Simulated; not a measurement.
Consider HgS.

Input

```
crystal:
  lattice:
    - [0.0, 3.0253696272, 3.0253696272]
    - [3.0253696272, 0.0, 3.0253696272]
    - [3.0253696272, 3.0253696272, 0.0]
  atoms:
    - { symbol: Hg, position: [0.0, 0.0, 0.0] }
    - { symbol: S, position: [0.25, 0.25, 0.25] }
basis:
  ecutwfc: 420
kpoints:
  mp_grid: { grid: [12, 12, 12] }
hamiltonian:
  xc: pbe
scf:
  occupations: { method: gaussian, width: 0.1 }
output:
  forces: true
  stress: true
  eigenvalues: true
  write_density: true
  write_potential: true
  elf: true
  volumetric_format: npy
```

Launched as:

```sh
dft run input.yaml --threads 1 --pin off --max-ram 2560MiB --backend cpu --events-out ev --progress --plain --runs-dir out
```

Below, planes, directions and counts refer to the conventional cell (a = 6.05 Å, b = 6.05 Å, c = 6.05 Å, α = 90.00°, β = 90.00°, γ = 90.00°).

Space group F-43m; changed on purpose from its base cell (volume × 1.03).

Method: DFT PBE, scalar-relativistic, plane waves, PAW.

> What will maps of the valence pseudo-density and electron localisation function show?

Hg–S (2.62 Å): ρ at the midpoint is about 0.4 e/Å³; the ELF peaks at about 0.90 in the valence shell of S, 0.8 Å from its nucleus, and drops to about 0.20 between the two atoms.

> Does the calculation give a band gap?

It has no gap at the Fermi level in this calculation.

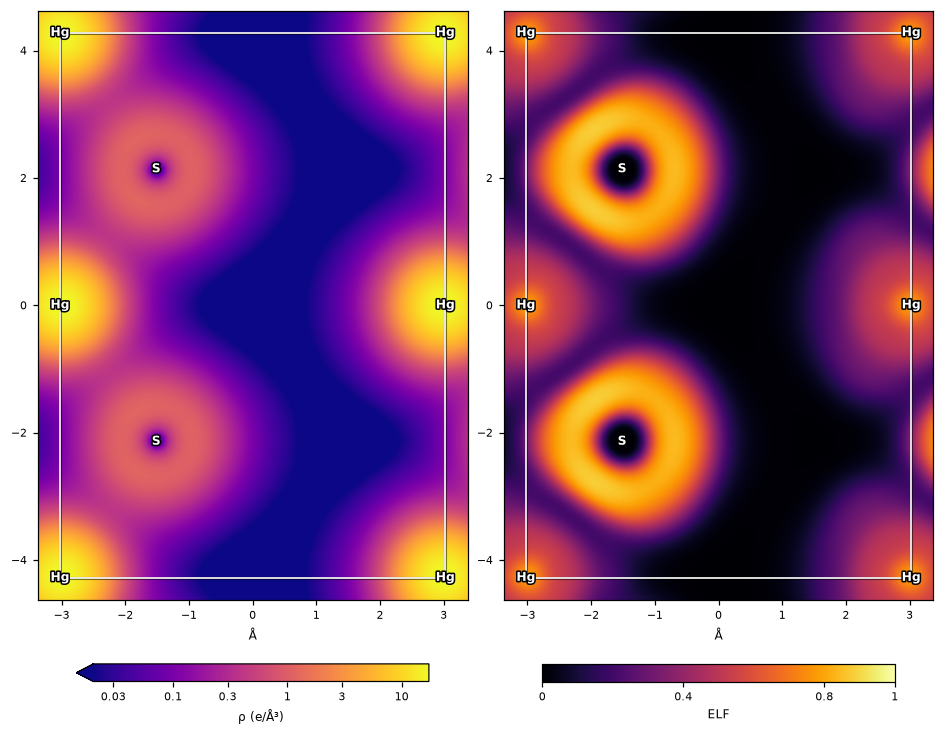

Computed valence pseudo-density and electron localisation function on the (101) plane of the conventional cell, in this order. 

In a PAW calculation such maps are meaningful between the atoms, not at the nuclei.

Cost: the PBE single point behind this (2 atoms in its input) took 6.6 s on one thread of Arm Neoverse V1. The host was shared, and the program was a development build.
